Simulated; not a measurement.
```
Cu O
1.0
     4.68930    0.00000    0.00000
     0.00000    3.42680    0.00000
    -0.86055    0.00000    5.05944
Cu O
4 4
Direct
  0.25000 0.24680 0.00000
  0.75000 0.74680 0.00000
  0.25000 0.75320 0.50000
  0.75000 0.25320 0.50000
  0.48850 0.91710 0.25370
  0.98850 0.41710 0.25370
  0.48850 0.08290 0.75370
  0.98850 0.58290 0.75370
```

Space group Cc; not relaxed (largest force 0.9 eV/Å); computed pressure about 8 GPa in this cell; Hubbard U of 4 eV on Cu d only; spin-polarised.

Level of theory: DFT, PBE+U, PAW, plane waves, scalar-relativistic.

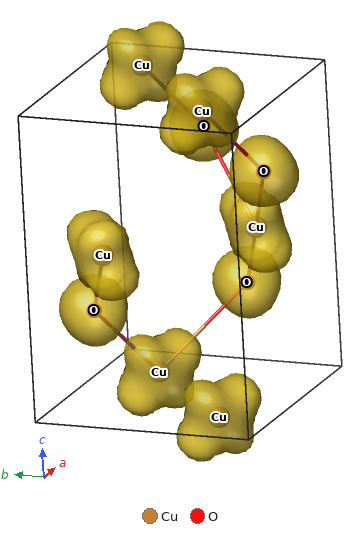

CuO. Isosurface of the spin density (up minus down) at +0.15 e/Å³ (yellow), seen at an oblique angle. Sticks mark near contacts.

In a PAW calculation such maps are meaningful between the atoms, not at the nuclei.

### Where is the spin, and how is it ordered?

The largest spin moments sit on Cu: +0.6 μB (×4) in one cell of 8 atoms, with smaller moments on other sites: O (up to +0.29 μB): parallel main moments (a ferromagnetic arrangement) in this solution. The cell of the calculation (4 atoms) carries 1.8 μB of net spin moment.

Run time: the run behind this (4 atoms in its input) took 31 s on 2 threads of Arm Neoverse V1, with a peak memory of 0.42 GiB. Command: `dft run input.yaml --threads 2 --pin off --max-ram 5120MiB --backend cpu --events-out ev --progress --plain --runs-dir out`. The host was shared, so the time is rough. The program was a development build.
